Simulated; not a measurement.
Start from this file.

```cif
data_structure
_symmetry_space_group_name_H-M 'P 1'
_symmetry_Int_Tables_number 1
_cell_length_a 6.2868
_cell_length_b 6.2868
_cell_length_c 6.2868
_cell_angle_alpha 90.000
_cell_angle_beta 90.000
_cell_angle_gamma 90.000
_cell_volume 248.48
loop_
_atom_site_label
_atom_site_type_symbol
_atom_site_fract_x
_atom_site_fract_y
_atom_site_fract_z
_atom_site_occupancy
Eu1 Eu 0.00000 0.00000 0.00000 1
P1 P 0.50000 0.00000 0.00000 1
Eu2 Eu 0.00000 0.50000 0.50000 1
P2 P 0.50000 0.50000 0.50000 1
Eu3 Eu 0.50000 0.00000 0.50000 1
P3 P 0.00000 0.00000 0.50000 1
Eu4 Eu 0.50000 0.50000 0.00000 1
P4 P 0.00000 0.50000 0.00000 1
```

> Before looking at a picture, describe the arrangement of atoms.

It has the composition EuP. The space group is Fm-3m (No. 225); the lattice is face-centred cubic. Structure type: rock salt (NaCl type). The cell has 8 atoms, namely 4 Eu, 4 P. The Eu atoms are each bonded to six P in an octahedral arrangement at 3.14 Å. P is coordinated by six Eu in an octahedral arrangement at 3.14 Å. The bonds build a three-dimensional framework.

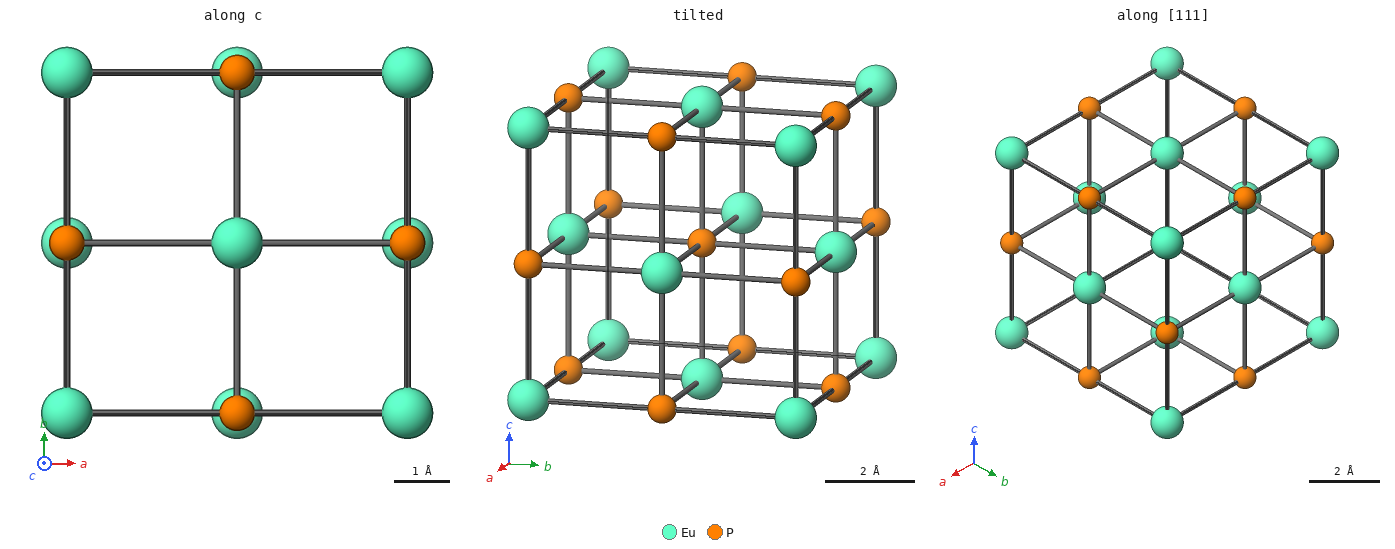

Structure drawing (ball-and-stick), viewed along the c axis, slightly off an axis and along [111]. The conventional unit cell is drawn as a box. Colours: europium green, phosphorus orange.

Starting structure: a structure listed in the Materials Project. The cell was then strained or its atoms displaced on purpose. It was the input of a calculation with the program.

At this level of theory the cell isn't at rest (stretched, at -8 GPa), so its distances can differ from those at equilibrium, the more so the softer the solid.

The run behind this (2 atoms in its input) needed 30 s (wall time) on one thread of Arm Neoverse V1, with a peak memory of 0.46 GiB. Command: `dft run input.yaml --threads 1 --pin off --max-ram 3072MiB --backend cpu --events-out ev --progress --plain --runs-dir out`. The host was shared, so the time is rough. The program was a development build.
